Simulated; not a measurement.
## Nudged elastic band of Zr$_{8}$S$_{15}$ (part 3 of 3)

Zr$_{8}$S$_{15}$ (defect cell, 23 atoms in the cell); DFT with PBEsol, PAW plane waves, no spin polarisation; cutoff 420 eV, 2×2×2 k-mesh, Fermi–Dirac smearing of 0.05 eV. The structure derives from an entry of the Crystallography Open Database.

Geometry of the input (Å; fractional positions):
```
7.1865  0.0000  0.0000
-3.5933  6.2237  0.0000
0.0000  0.0000  11.5816
Zr 0.0070  0.0063  -0.0008
S  0.1692  0.3395  0.1250
S  0.3339  0.1664  0.3738
Zr 0.0005  0.0009  0.5008
S  0.1721  0.3344  0.6232
S  0.3297  0.1671  0.8742
Zr 0.0078  0.5035  0.0025
S  0.1671  0.8316  0.1228
S  0.3347  0.6649  0.3798
Zr -0.0050  0.5019  0.5024
S  0.1657  0.8354  0.6250
Zr 0.5037  0.0033  0.0023
S  0.6685  0.3379  0.1232
S  0.8331  0.1690  0.3757
Zr 0.4959  -0.0038  0.4988
S  0.6697  0.3391  0.6234
S  0.8340  0.1674  0.8751
Zr 0.5051  0.5071  0.0018
S  0.6662  0.8318  0.1244
S  0.8313  0.6652  0.3770
Zr 0.4981  0.5014  0.5007
S  0.6661  0.8326  0.6232
S  0.8320  0.6639  0.8761
```

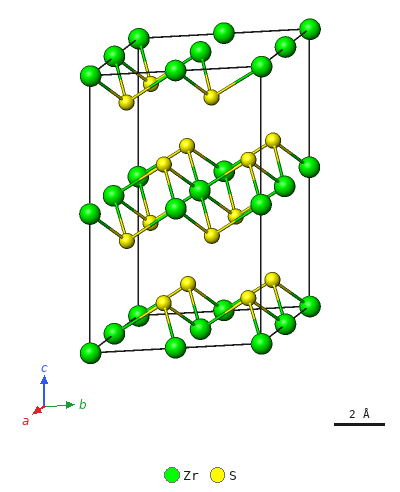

*The input geometry (ball-and-stick view of the cell of the calculation, seen slightly off an axis).*

Output, continued
```
  k-point 2: bands = ["-41.5862", "-41.3479", "-41.2900", "-41.2886", "-41.2768", "-41.2756", "-41.2247", "-41.1988", "-19.7413", "-19.6821", "-19.6289", "-19.5280", "-19.5235", "-19.5124", "-19.5115", "-19.4411", "-19.4230", "-19.4183", "-19.4034", "-19.3931", "-19.3892", "-19.3888", "-19.3852", "-19.3615", "-19.3608", "-19.3597", "-19.3474", "-19.3336", "-19.3109", "-19.2912", "-19.2815", "-19.2738", "-5.0814", "-5.0540", "-4.6528", "-4.6327", "-4.5936", "-4.4968", "-4.3764", "-4.3371", "-4.2482", "-4.1049", "-4.0753", "-4.0593", "-4.0169", "-3.9908", "-3.9086", "3.0581", "3.2538", "3.2804", "3.3479", "3.4506", "3.4866", "3.5117", "3.6068", "3.6955", "3.7516", "3.8503", "3.9484", "4.0422", "4.1187", "4.1893", "4.2203", "4.3434", "4.4667", "4.6864", "4.7160", "4.7849", "4.8322", "4.8781", "4.9055", "4.9407", "4.9581", "4.9880", "5.0562", "5.1347", "5.1570", "5.2087", "5.2939", "5.4596", "5.5205", "5.5602", "5.8145", "5.9868", "6.1091", "6.2080", "6.2796", "6.3770", "6.4379", "6.4753", "6.7621", "7.0025", "8.0394", "8.5818", "8.6402", "8.7202", "8.8040", "8.8487", "9.1556", "9.2927", "9.5537", "9.5581", "9.6801", "9.8536", "9.9814", "9.9930", "10.1057", "10.2233", "10.2394", "10.3058", "10.4782", "10.6204", "10.7594", "11.0344", "11.0579", "11.0764"]
  k-point 7: bands = ["-41.5862", "-41.3478", "-41.2902", "-41.2884", "-41.2771", "-41.2754", "-41.2249", "-41.1986", "-19.7346", "-19.6949", "-19.6294", "-19.5586", "-19.5174", "-19.5158", "-19.4573", "-19.4351", "-19.4231", "-19.4193", "-19.4019", "-19.3975", "-19.3914", "-19.3893", "-19.3865", "-19.3635", "-19.3621", "-19.3592", "-19.3475", "-19.3304", "-19.3107", "-19.2960", "-19.2851", "-19.2840", "-5.0369", "-4.9959", "-4.8192", "-4.7234", "-4.5026", "-4.4507", "-4.3398", "-4.3153", "-4.1497", "-4.1086", "-4.0991", "-4.0626", "-4.0566", "-4.0282", "-3.9465", "3.1033", "3.2176", "3.2507", "3.3236", "3.4550", "3.4835", "3.5214", "3.6094", "3.6654", "3.7030", "3.7860", "3.9166", "4.0868", "4.2171", "4.3278", "4.3525", "4.4328", "4.5987", "4.6629", "4.7041", "4.7225", "4.7869", "4.8065", "4.8577", "4.8775", "4.8940", "4.9442", "5.0380", "5.0821", "5.1385", "5.1801", "5.2431", "5.3954", "5.4662", "5.6598", "5.8803", "5.9849", "6.0740", "6.2059", "6.2790", "6.4434", "6.4860", "6.5066", "6.8828", "7.0364", "7.9733", "8.4923", "8.6559", "8.7001", "8.7723", "8.8513", "9.0218", "9.3847", "9.5332", "9.5597", "9.7317", "9.8385", "10.0526", "10.0690", "10.2177", "10.2318", "10.3260", "10.4956", "10.5839", "10.6431", "10.7487", "10.8757", "11.0592", "11.0765"]
this run last wrote the band of iteration 18 to [file]
--- NEB band (7 images, 18 band iterations, 863 SCF iterations, 92 more in tests of the images' electronic states and relaxations of end points) ---
  forward barrier  = 0.728453 eV
  backward barrier = 0.728427 eV
  lagrangian_above_aufbau_ev (what the smearing adds, to first order; not taken off the barriers): saddle image -0.021748 eV, end points -0.061779 and -0.061797 eV
  climbing image's point = of an order that was not read
  energies are F+E_penalty+E_count in eV, relative to image 0
  image     s (Å)  Δ vs image 0  max|band force component| (eV/Å)
      0    0.0000      0.000000                                 —
      1    1.2506      0.544577                          2.874e-2
      2    2.5016      0.678141                          3.675e-2
      3    3.7532      0.604201                          2.443e-2
  *   4    5.0051      0.728453                          1.139e-2
      5    5.7494      0.430428                          8.081e-3
      6    6.4937      0.000027                                 —
  climbing-image geometry (image 4):
  cell:  # Å, volume = 518.0100 Å³
    - [7.18653195, 0.0, 0.0]
    - [-3.59326597, 6.22371923, 0.0]
    - [0.0, 0.0, 11.58160516]
  atoms:
    - { symbol: Zr, position: [0.016580505672524247, 0.038221097754146276, -0.016892038786075873] }
    - { symbol: S, position: [0.16884189816878103, 0.34023462539891525, 0.13132239787408057] }
    - { symbol: S, position: [0.32980912843701093, 0.15125326490806534, 0.3718098847061748] }
    - { symbol: Zr, position: [-0.0038832457319189968, -0.014596261776027778, 0.4982430352086858] }
    - { symbol: S, position: [0.16244418358250062, 0.31829952014544555, 0.6222819467747993] }
    - { symbol: S, position: [0.28270525954703857, 0.4934396251495697, 0.8612171693409669] }
    - { symbol: Zr, position: [0.018869103532487552, 0.5145830174162166, -0.00985503852055898] }
    - { symbol: S, position: [0.1665442297926295, 0.8512585020040124, 0.1072917548631619] }
    - { symbol: S, position: [0.32898757258543054, 0.6551773519681265, 0.3722611947095864] }
    - { symbol: Zr, position: [-0.0030281424006814994, 0.48713927939346047, 0.49955294968000774] }
    - { symbol: S, position: [0.1619267689500857, 0.8195388656107041, 0.6273381734598964] }
    - { symbol: Zr, position: [0.5388864779079154, 0.03825438456363661, 0.034756968903702834] }
    - { symbol: S, position: [0.7021938051669749, 0.36380210880215413, 0.1416874106325153] }
    - { symbol: S, position: [0.828269485429361, 0.15330233160597126, 0.37331792693497623] }
    - { symbol: Zr, position: [0.4973857506962996, -0.011809812890482973, 0.500690297376047] }
    - { symbol: S, position: [0.6620547790097452, 0.3221216591569071, 0.625752400856601] }
    - { symbol: S, position: [0.7783803062588037, 0.15703424307622452, 0.872144609363016] }
    - { symbol: Zr, position: [0.5173912809828412, 0.5215912051731365, 0.018936707125027548] }
    - { symbol: S, position: [0.7082858861847461, 0.8604254668130884, 0.131660607771182] }
    - { symbol: S, position: [0.8308900761238367, 0.6538067945466486, 0.37094768691022467] }
    - { symbol: Zr, position: [0.49635948726213464, 0.487680844281909, 0.49655379054551835] }
    - { symbol: S, position: [0.662237805563832, 0.817210369683287, 0.6257123948779232] }
    - { symbol: S, position: [0.8351398639442886, 0.6807952938815531, 0.8748584060592092] }
```

The last band as extended XYZ (Å, eV, eV/Å)
```
23
Lattice="7.1865 0.0000 0.0000 -3.5933 6.2237 0.0000 0.0000 0.0000 11.5816" Properties=species:S:1:pos:R:3:forces:R:3 image=0 energy=-46336.44699
Zr   -0.0077    0.0012   -0.0370   -0.0002   0.0013  -0.0024
S    -0.0094    2.0887    1.4274    0.0019   0.0016   0.0005
S     1.8033    1.0521    4.3144   -0.0018  -0.0008   0.0001
Zr    0.0093    0.0166    5.7969   -0.0004  -0.0012  -0.0029
S     0.0104    2.0939    7.2573   -0.0024  -0.0011  -0.0003
S     1.8182    1.0551   10.1111    0.0014   0.0027  -0.0007
Zr   -1.8764    3.0714    0.0630    0.0037   0.0050   0.0015
S    -1.7944    5.1799    1.4276    0.0036  -0.0001  -0.0001
S     0.0098    4.1653    4.3170   -0.0016  -0.0006  -0.0001
Zr   -1.7883    3.1281    5.7841    0.0013  -0.0013   0.0000
S    -1.7841    5.2020    7.2569   -0.0018  -0.0017   0.0001
Zr    3.5849    0.0834    0.0668    0.0013  -0.0034  -0.0001
S     3.5860    2.0764    1.5474   -0.0020   0.0014   0.0010
S     5.4031    1.0522    4.3145   -0.0012   0.0003  -0.0005
Zr    3.6024    0.0161    5.7828    0.0000   0.0003   0.0003
S     3.6032    2.0908    7.2501   -0.0021  -0.0004   0.0010
S     5.3510    1.0539   10.1103    0.0002   0.0017  -0.0005
Zr    1.8591    3.0718    0.0661    0.0034   0.0030  -0.0004
S     1.7775    5.1810    1.4283   -0.0015  -0.0012   0.0008
S     3.6035    4.1690    4.3147   -0.0010   0.0002  -0.0007
Zr    1.8054    3.1284    5.7835    0.0012  -0.0018   0.0003
S     1.8043    5.2020    7.2559   -0.0008  -0.0013   0.0024
S     3.5838    4.1161   10.1101   -0.0013  -0.0028   0.0005
23
Lattice="7.1865 0.0000 0.0000 -3.5933 6.2237 0.0000 0.0000 0.0000 11.5816" Properties=species:S:1:pos:R:3:forces:R:3 image=1 energy=-46335.90241
Zr    0.0913   -0.1748   -0.1058   -0.0147   0.0202   0.0281
S    -0.0086    1.8638    1.4530   -0.0410   0.0617  -0.0438
S     1.7601    1.2540    4.3081    0.0036  -0.0085   0.0055
Zr   -0.0332    0.2295    5.7892   -0.0039  -0.0323   0.0107
S    -0.0314    2.3097    7.2420    0.0101  -0.0171   0.0377
S     1.4291    1.2739   10.0103    0.4434  -0.3266  -0.0084
Zr   -1.7601    2.8261   -0.1140   -0.1154   0.0879   0.0731
S    -1.7757    4.9146    1.3181   -0.0213   0.0479   0.0945
S    -0.0443    4.3815    4.3060    0.0088  -0.0176   0.0141
Zr   -1.8356    3.3419    5.7809   -0.0026  -0.0300   0.0112
S    -1.8341    5.4114    7.2586    0.0099  -0.0094  -0.0013
Zr    3.7600   -0.1642    0.3055   -0.1195   0.0422  -0.1654
S     3.7591    1.9517    1.5573   -0.0573  -0.0176  -0.0254
S     5.3540    1.2597    4.3194    0.0073  -0.0109  -0.0051
Zr    3.5613    0.2215    5.7873   -0.0061  -0.0283   0.0083
S     3.5476    2.3067    7.2392    0.0103  -0.0136   0.0109
S     5.2083    0.6687   10.1043    0.0727   0.1205  -0.0379
Zr    1.9016    2.8779    0.1968   -0.0489   0.0576   0.0048
S     1.9219    5.0395    1.5794   -0.1102   0.0612  -0.0309
S     3.5676    4.3827    4.3023    0.0027  -0.0161   0.0059
Zr    1.7632    3.3340    5.7543    0.0012  -0.0293   0.0219
S     1.7637    5.4015    7.2375    0.0098  -0.0035   0.0071
S     3.5922    3.9011   10.1215   -0.0388   0.0618  -0.0155
23
Lattice="7.1865 0.0000 0.0000 -3.5933 6.2237 0.0000 0.0000 0.0000 11.5816" Properties=species:S:1:pos:R:3:forces:R:3 image=2 energy=-46335.76885
Zr    0.1035   -0.1800   -0.1819    0.0064   0.0057   0.0041
S     0.0477    1.7637    1.5364   -0.0067  -0.0068   0.0088
S     1.7502    1.2973    4.2993    0.0160  -0.0109  -0.0042
Zr   -0.0440    0.2847    5.7777   -0.0006  -0.0331   0.0035
S    -0.0528    2.3740    7.1737    0.0214   0.0009  -0.0129
S     0.5827    1.8876   10.0002   -0.0661   0.0608   0.0057
Zr   -1.5590    2.7109   -0.2296    0.0137   0.0286   0.0230
S    -1.7315    4.8336    1.1266   -0.0116  -0.0059  -0.0220
S    -0.0659    4.4493    4.2801    0.0138  -0.0060  -0.0060
Zr   -1.8539    3.3988    5.7591   -0.0055  -0.0313  -0.0055
S    -1.8570    5.4617    7.2682    0.0090  -0.0056   0.0008
Zr    3.9160   -0.1809    0.6030   -0.0027   0.0545   0.0127
S     3.8718    1.9987    1.6109    0.0023   0.0003   0.0149
S     5.3327    1.3050    4.3242    0.0073  -0.0074   0.0000
Zr    3.5524    0.2756    5.7901   -0.0052  -0.0176   0.0054
S     3.5234    2.3697    7.2207    0.0168  -0.0051   0.0003
S     5.0339    0.4520   10.1743   -0.0337  -0.0097   0.0068
Zr    1.9713    2.8350    0.2136    0.0078   0.0200  -0.0335
S     2.1497    4.9202    1.6345    0.0202  -0.0024   0.0065
S     3.5560    4.4414    4.2868    0.0146  -0.0039  -0.0111
Zr    1.7510    3.3875    5.7220   -0.0141  -0.0229   0.0019
S     1.7483    5.4408    7.2263    0.0175  -0.0087   0.0023
S     3.6349    3.8024   10.1378   -0.0204   0.0066  -0.0010
23
Lattice="7.1865 0.0000 0.0000 -3.5933 6.2237 0.0000 0.0000 0.0000 11.5816" Properties=species:S:1:pos:R:3:forces:R:3 image=3 energy=-46335.84279
Zr   -0.0203    0.0889   -0.1767   -0.0038  -0.0206   0.0049
S    -0.0421    2.0120    1.5584    0.0123   0.0082  -0.0109
S     1.8399    1.0885    4.2662    0.0035   0.0004  -0.0035
Zr    0.0394    0.0776    5.7444   -0.0165  -0.0213   0.0013
S     0.0406    2.1620    7.1302    0.0098  -0.0025   0.0028
S     0.3794    2.2182   10.0185   -0.0059   0.0317   0.0039
Zr   -1.6866    2.9776   -0.1840   -0.0067   0.0094  -0.0005
S    -1.8429    5.1116    1.1375   -0.0024   0.0024  -0.0014
S     0.0172    4.2495    4.2597    0.0019  -0.0011   0.0051
Zr   -1.7635    3.1958    5.7367   -0.0152  -0.0136  -0.0035
S    -1.7748    5.2558    7.2421    0.0048   0.0012  -0.0014
Zr    3.8242    0.0914    0.7015   -0.0048   0.0058   0.0009
S     3.7473    2.2836    1.6592    0.0071  -0.0012  -0.0019
S     5.4097    1.1026    4.2969    0.0038   0.0047   0.0022
Zr    3.6338    0.0808    5.7748    0.0046  -0.0062   0.0049
S     3.6073    2.1728    7.2034    0.0038   0.0003   0.0014
S     4.8713    0.6936   10.2291   -0.0049  -0.0019   0.0019
Zr    1.8617    3.1030    0.2070   -0.0200  -0.0115  -0.0042
S     2.0835    5.1512    1.6609    0.0087   0.0077  -0.0014
S     3.6422    4.2377    4.2518    0.0082   0.0002   0.0019
Zr    1.8350    3.1922    5.6892    0.0004  -0.0030   0.0029
S     1.8371    5.2351    7.2067    0.0043   0.0028  -0.0015
S     3.5249    4.0641   10.1426    0.0067   0.0081  -0.0041
23
Lattice="7.1865 0.0000 0.0000 -3.5933 6.2237 0.0000 0.0000 0.0000 11.5816" Properties=species:S:1:pos:R:3:forces:R:3 image=4 energy=-46335.71853
Zr   -0.0182    0.2379   -0.1956    0.0062   0.0113  -0.0004
S    -0.0092    2.1175    1.5209   -0.0050  -0.0060  -0.0023
S     1.8267    0.9414    4.3062    0.0018  -0.0015   0.0000
Zr    0.0245   -0.0908    5.7705   -0.0009  -0.0042   0.0050
S     0.0237    1.9810    7.2070   -0.0018   0.0013  -0.0018
S     0.2586    3.0710    9.9743   -0.0005  -0.0033   0.0011
Zr   -1.7134    3.2026   -0.1141   -0.0002   0.0007   0.0077
S    -1.8619    5.2980    1.2426   -0.0037  -0.0010   0.0010
S     0.0101    4.0776    4.3114    0.0004  -0.0003  -0.0005
Zr   -1.7722    3.0318    5.7856   -0.0011  -0.0009   0.0044
S    -1.7811    5.1006    7.2656   -0.0015   0.0002  -0.0008
Zr    3.7353    0.2381    0.4025    0.0078  -0.0044  -0.0055
S     3.7391    2.2642    1.6410   -0.0027   0.0032  -0.0018
S     5.4015    0.9541    4.3236   -0.0013  -0.0003   0.0001
Zr    3.6169   -0.0735    5.7988   -0.0015   0.0044  -0.0025
S     3.6004    2.0048    7.2472    0.0007  -0.0007   0.0006
S     5.0296    0.9773   10.1008   -0.0004  -0.0010  -0.0003
Zr    1.8440    3.2462    0.2193    0.0114   0.0054  -0.0036
S     1.9984    5.3550    1.5248   -0.0057  -0.0013   0.0011
S     3.6219    4.0691    4.2962   -0.0009   0.0009  -0.0001
Zr    1.8147    3.0352    5.7509    0.0011   0.0035  -0.0010
S     1.8227    5.0861    7.2468    0.0017  -0.0013   0.0008
S     3.5555    4.2371   10.1323   -0.0040  -0.0047  -0.0011
23
Lattice="7.1865 0.0000 0.0000 -3.5933 6.2237 0.0000 0.0000 0.0000 11.5816" Properties=species:S:1:pos:R:3:forces:R:3 image=5 energy=-46336.01656
Zr   -0.0578    0.0954   -0.1090   -0.0264  -0.1659   0.0814
S    -0.0115    2.0931    1.4563    0.0071  -0.0477  -0.0653
S     1.8123    0.9716    4.3111    0.0007   0.0060   0.0053
Zr    0.0130   -0.0599    5.7799   -0.0019   0.0038   0.0123
S     0.0150    2.0179    7.2379    0.0043   0.0145   0.0312
S     0.1784    3.7141   10.0345   -0.0701   0.6239   0.0596
Zr   -1.7398    3.2080   -0.0879   -0.0054  -0.0156   0.0315
S    -1.8488    5.2734    1.3302    0.0256  -0.0488   0.0879
S     0.0013    4.1003    4.3122    0.0059  -0.0020   0.0007
Zr   -1.7844    3.0566    5.7902   -0.0038   0.0039   0.0079
S    -1.7907    5.1289    7.2643    0.0036   0.0051  -0.0020
Zr    3.6961    0.1310    0.2468   -0.0260  -0.1280  -0.1542
S     3.6957    2.1521    1.5682   -0.0325  -0.1387  -0.0738
S     5.3941    0.9814    4.3212    0.0063   0.0044  -0.0021
Zr    3.6044   -0.0514    5.7984   -0.0026   0.0048  -0.0007
S     3.5943    2.0278    7.2490    0.0088  -0.0018   0.0019
S     5.1777    1.0084   10.0837    0.1615   0.0082  -0.0179
Zr    1.8199    3.2386    0.1995   -0.0054  -0.0261  -0.0243
S     1.9238    5.3236    1.5401   -0.0628  -0.0556   0.0147
S     3.6107    4.0967    4.3027    0.0022   0.0051   0.0075
Zr    1.8038    3.0585    5.7608    0.0016   0.0074   0.0074
S     1.8111    5.1183    7.2482    0.0035   0.0080   0.0017
S     3.5522    4.1950   10.1226    0.0058  -0.0649  -0.0103
23
Lattice="7.1865 0.0000 0.0000 -3.5933 6.2237 0.0000 0.0000 0.0000 11.5816" Properties=species:S:1:pos:R:3:forces:R:3 image=6 energy=-46336.44696
Zr   -0.0722   -0.0334    0.0691    0.0051   0.0027  -0.0065
S     0.0107    2.0749    1.4329    0.0007   0.0016   0.0001
S     1.7995    1.0467    4.3123    0.0036  -0.0003   0.0067
Zr    0.0038    0.0096    5.7802    0.0048   0.0000  -0.0005
S     0.0084    2.0818    7.2537   -0.0073   0.0036   0.0033
S     0.0277    4.1728   10.1159    0.0073   0.0068  -0.0013
Zr   -1.7972    3.1203   -0.0301   -0.0025  -0.0027  -0.0058
S    -1.7978    5.2083    1.4329    0.0006  -0.0023   0.0004
S     0.0003    4.1557    4.3112    0.0004   0.0027  -0.0016
Zr   -1.7942    3.1205    5.7961    0.0022   0.0020   0.0029
S    -1.7918    5.2006    7.2529   -0.0011  -0.0087   0.0047
Zr    3.6639   -0.0335    0.0706   -0.0038   0.0023  -0.0099
S     3.5803    2.0750    1.4334    0.0030   0.0023  -0.0007
S     5.3947    1.0514    4.3112   -0.0020   0.0000  -0.0005
Zr    3.5977    0.0082    5.7778   -0.0072   0.0068   0.0012
S     3.5946    2.0819    7.2530    0.0011   0.0009   0.0014
S     5.3888    1.0119   10.1161   -0.0028  -0.0052  -0.0052
Zr    1.7960    3.2019    0.0709   -0.0010  -0.0050  -0.0083
S     1.7966    5.1945    1.5513   -0.0013  -0.0007   0.0099
S     3.6019    4.1561    4.3118   -0.0015   0.0008  -0.0011
Zr    1.7998    3.1216    5.7790    0.0041  -0.0072   0.0024
S     1.7998    5.1960    7.2455    0.0004  -0.0013   0.0086
S     3.5629    4.1730   10.1154   -0.0025   0.0010  -0.0003
```

Summary

| quantity | value |
| --- | --- |
| outcome | converged |
| highest image above the start | 0.729 eV |
| highest image above the end | 0.728 eV |
| electrons treated | 186 |
| hardware | 4 threads of Arm Neoverse V1, 24 GiB of memory available, shared host |
| wall time | 24 min (CPU time 64 min) |
| peak memory | 3.2 GiB |

Remarks

The k-point mesh may be coarse for a cell of this size, so the results may not be converged. Whether the highest image is a saddle point, and of what order, was not checked.
